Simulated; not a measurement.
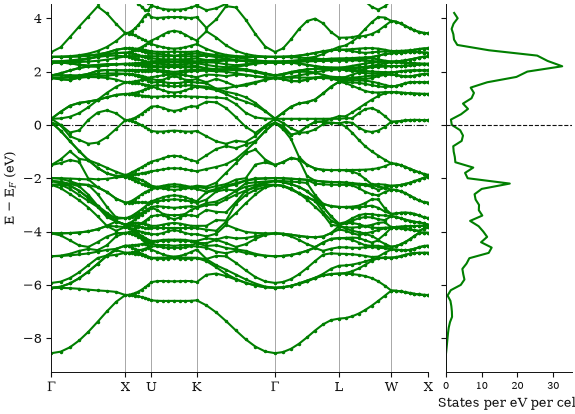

Band structure and density of states. Energies are counted from the Fermi level. The path runs straight from each named point to the next.

Q: Which system does the plot belong to?
A. Cs, space group Im-3m (No. 229), 1 atom in the cell; r2SCAN
B. C, space group R-3m, 2 atoms in the cell; r2SCAN
C. LaPt$_{2}$, space group Fd-3m, 6 atoms in the cell; PBE

A: C. A metal: bands cross the Fermi level along this path. At L the nearest levels lie 1.69 eV below and 0.06 eV above the Fermi level. A face-centred cubic lattice: the path Γ–X–U–K–Γ–L–W–X runs through the special points of its Brillouin zone.

DFT, PBE, all-electron LAPW, scalar-relativistic, no spin polarisation, 8×8×8 k mesh.

The cell is at 5 GPa in this functional. Spin-orbit coupling is left out, which matters for Pt.

Cost: 3 timed runs behind this took 16 s to 3.2 min of wall time each, on 1 to 2 threads of Arm Neoverse V1 (where recorded). Some hosts were shared, and the program was a development build.
